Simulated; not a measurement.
**TiNi: 5 runs along one coordinate**

System: TiNi (P-1, 4 atoms in the cell).
Method: Kohn-Sham DFT of a periodic cell, PBEsol, built-in PAW, spin-polarised.

The 5 runs differ only in the geometry, by an even scaling of the cell at fixed fractional positions. The structure derives from a Materials Project entry.

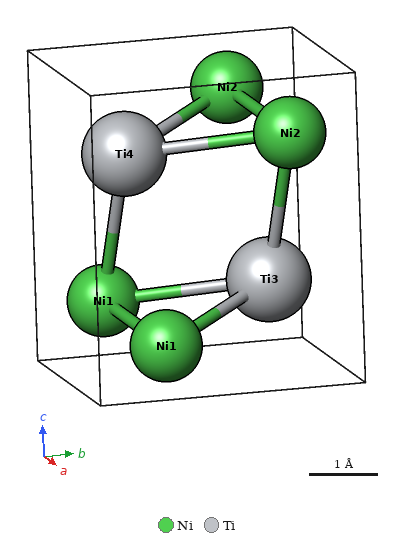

Figure 1. The structure of run 3 (ball-and-stick view of the cell of the calculation, seen slightly off an axis; atoms are numbered from 1 in the order of the input).

## Input of run 3
```yaml
crystal:
  lattice:
    - [2.7810942526, 0.0, 0.0]
    - [-0.0013002145, 4.1430951935, 0.0]
    - [-0.4488262979, -0.0090041527, 4.617860456]
  atoms:
    - { symbol: Ni, position: [0.020959, 0.24946, 0.178047], spin: 1.0 }
    - { symbol: Ni, position: [0.979041, 0.75054, 0.821953], spin: 1.0 }
    - { symbol: Ti, position: [0.564608, 0.749553, 0.288322], spin: 1.0 }
    - { symbol: Ti, position: [0.435392, 0.250447, 0.711678], spin: 1.0 }
hamiltonian:
  xc: pbesol
  pseudopotentials: { kind: paw }
magnetization:
  spin_polarized: true
kpoints:
  mp_grid: { grid: [10, 7, 6] }
scf:
  occupations: { method: fermi_dirac, width: 0.05 }
output:
  forces: true
  stress: true
  eigenvalues: true
```

Command:
```bash
dft run input.yaml --threads 2 --pin off --max-ram 5632MiB --backend cpu --events-out ev --progress --plain --runs-dir out
```

Lattice vectors (Å) and fractional positions of run 3:
```
   2.781094    0.000000    0.000000
  -0.001300    4.143095    0.000000
  -0.448826   -0.009004    4.617860
Ni  0.020959  0.249460  0.178047
Ni  0.979041  0.750540  0.821953
Ti  0.564608  0.749553  0.288322
Ti  0.435392  0.250447  0.711678
```

Run 2 differs from it as follows:
```diff
-    - [2.7810942526, 0.0, 0.0]
-    - [-0.0013002145, 4.1430951935, 0.0]
-    - [-0.4488262979, -0.0090041527, 4.617860456]
+    - [2.762045064, 0.0, 0.0]
+    - [-0.0012913086, 4.1147169385, 0.0]
+    - [-0.4457520487, -0.0089424785, 4.5862302821]
```

## Results, with one run withheld

```tsv
run	volume per atom (Å³)	free energy per atom, from the lowest run given (meV)	pressure (GPa)
1	12.759	0.91	4.10
2	13.031	?	?
3	13.302	0.00	−3.29
4	13.574	8.29	−6.43
5	14.117	39.45	−11.76
```

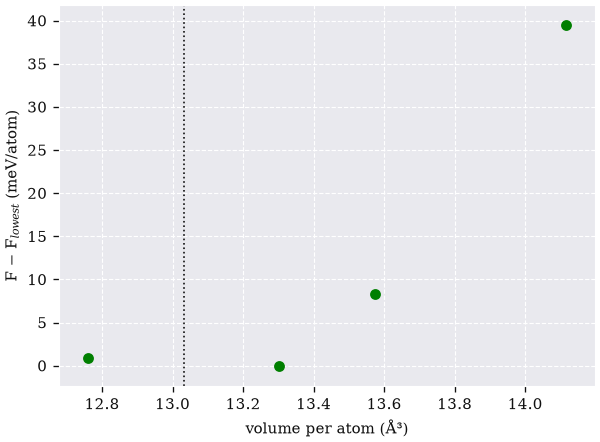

Figure 2. Free energy per atom of the runs given; the dotted line marks run 2.

Fit the runs given and predict run 2.

A quadratic polynomial in V^(−2/3) (the Birch–Murnaghan form), fitted to the 4 runs given, misses them by at most 0.01 meV per atom. With x = V^(−2/3) − 0.17705 Å⁻², it reads F = 3.035 − 3347.1 x + 4.921e+05 x² (meV per atom). At run 2 it gives −2.65 meV per atom, and the run itself gives −2.67. The slope of the fit gives a pressure −dF/dV of 0.20 GPa there, and the run prints 0.20 GPa. The fit has its minimum at 13.046 Å³ per atom, where V d²F/dV² gives 175 GPa. Cell shape and fractional positions are held, so this is the stiffness under even scaling; the relaxed bulk modulus wasn't computed.

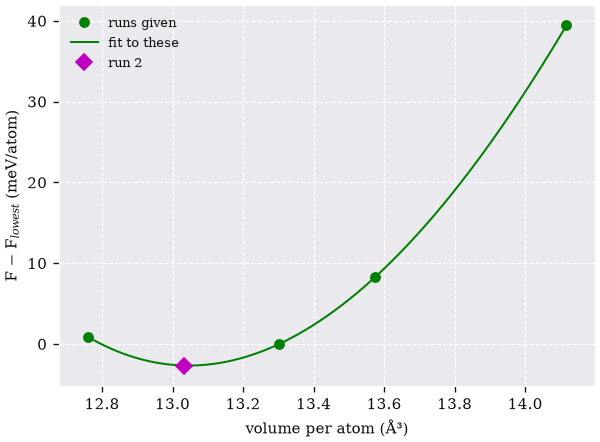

Figure 3. The fit and the withheld run.

## Output, shortened to warnings, some set-up lines, iterations and results (run 2)
```
WARN: the starting moments were not kept: the SCF closed with an absolute magnetisation of 2.8e-6 μB, where they sum to 4 μB in size (4 sites). That is at most 0.1 of that sum. Measured as dr2_m measures the in/out step, that magnetisation stands 2.7e-12 eV from none, at or under the dr2_threshold of 1.0e-7 eV: it is no larger than a step whose dr2_m would equal this threshold. The system may …
Basis set: ecut = 420 eV, 1037 PW (Γ), exchange–correlation on 40×60×64 points (8 copies of the dense FFT grid, shifted against one another)
Symmetry: 2 space group operations
k-points: 212 of 420
Initial density: superposition of atomic densities (chi_scale 0.1, normalization cell)
[...]
SCF iter   1: F=—  HF=-16559.657332 eV  |F-HF|=—  |Δ(HF+E_count)|=         —  Δρ=1.32e-1 (↑1.32e-1 ↓5.96e-2)  dr2=3.68e0  dr2_m=3.94e0  M=0.274 μB ∫|m|=0.379 μB  β_m=0.30  …
SCF iter   2: F=—  HF=-16558.117176 eV  |F-HF|=—  |Δ(HF+E_count)|=    1.54e0  Δρ=7.35e-2 (↑7.28e-2 ↓7.35e-2)  dr2=2.18e0  dr2_m=2.20e0  M=0.215 μB ∫|m|=0.279 μB  β_m=0.55  …
SCF iter   3: F=—  HF=-16559.066279 eV  |F-HF|=—  |Δ(HF+E_count)|=   9.49e-1  Δρ=4.06e-2 (↑4.06e-2 ↓2.27e-2)  dr2=3.10e-1  dr2_m=4.24e-1  M=0.142 μB ∫|m|=0.181 μB  β_m=0.66  …
SCF iter   4: F=—  HF=-16559.389194 eV  |F-HF|=—  |Δ(HF+E_count)|=   3.23e-1  Δρ=1.60e-2 (↑1.02e-2 ↓1.60e-2)  dr2=3.25e-1  dr2_m=4.95e-3  M=0.040 μB ∫|m|=0.056 μB  β_m=0.74  …
SCF iter   5: F=—  HF=-16559.382547 eV  |F-HF|=—  |Δ(HF+E_count)|=   6.65e-3  Δρ=3.16e-3 (↑3.16e-3 ↓2.11e-3)  dr2=8.18e-3  dr2_m=6.22e-4  M=0.022 μB ∫|m|=0.029 μB  β_m=0.87  …
[... 5 lines ...]
SCF iter  11: F=—  HF=-16559.389792 eV  |F-HF|=—  |Δ(HF+E_count)|=   1.91e-7  Δρ=1.33e-5 (↑1.17e-5 ↓1.33e-5)  dr2=1.89e-7  dr2_m=2.59e-8  M=0.000 μB ∫|m|=0.000 μB  β_m=0.99  …
SCF iter  12: F=—  HF=-16559.389792 eV  |F-HF|=—  |Δ(HF+E_count)|=   1.06e-9  Δρ=2.65e-6 (↑2.65e-6 ↓2.24e-6)  dr2=3.46e-9  dr2_m=1.92e-9  M=0.000 μB ∫|m|=0.000 μB  β_m=1.00  …
SCF iter  13: F=—  HF=-16559.389792 eV  |F-HF|=—  |Δ(HF+E_count)|=  9.82e-11  Δρ=1.66e-6 (↑1.38e-6 ↓1.66e-6)  dr2=5.18e-9  dr2_m=2.11e-11  M=0.000 μB ∫|m|=0.000 μB  β_m=1.00  …
SCF iter  14: F=-16559.389792 eV  HF=-16559.389792 eV  |F-HF|=6.16e-9  |Δ(HF+E_count)|=   1.03e-9  Δρ=1.91e-6 (↑1.83e-6 ↓1.91e-6)  dr2=6.22e-9  dr2_m=1.15e-12  M=0.000 μB …
SCF 1 converged in 14 iterations: F = -16559.389792 eV  dr2 = 6.22e-9
WARN: the starting moments were not kept: the SCF closed with an absolute magnetisation of 2.8e-6 μB, where they sum to 4 μB in size (4 sites). That is at most 0.1 of that sum. Measured as dr2_m measures the in/out step, that magnetisation stands 2.7e-12 eV from none, at or under the dr2_threshold …
SCF converged after 14 iterations
Magnetization: 0.0000 μB (30.0000 up, 30.0000 down)
Absolute magnetization: 0.0000 μB (∫|ρ↑−ρ↓|, with the PAW one-centre terms)
Spin contamination: 0.0000 ħ² per cell (⟨S²⟩ above its minimum at these occupations)
Per-site moments (μB) at R_I (Å): [(4.886532630441357e-7, 1.027349459626391), (4.886532631396891e-7, 1.027349459626391), (5.947070594879112e-7, 1.027349459626391), (5.947070594483532e-7, 1.027349459626391)]
Free energy (F): -16559.389792 eV
Harris-Foulkes:  -16559.389792 eV  (|F-HF|=6.16e-9)
Internal energy: -16559.355611 eV  (E = F + TS)
E sigma→0 (E₀):  -16559.372701 eV
Entropy (-TS):   -0.034181 eV (-8.545 meV/atom)
Fermi energy:    16.652128 eV
--- Per-component energies (eV) ---
  E_band       = -873.281232
  E_kinetic    = 1115.776377
  E_local      = -9210.339154  (includes V_loc(G=0)·N_el)
  E_nonlocal   = 1283.606373
  E_hartree    = 3891.940170
  E_xc         = -365.791115
  E_vxc        = -466.231509  (∫ρ·V_xc dr)
[...]
```

Warnings of the run: starting moments were lost or changed.
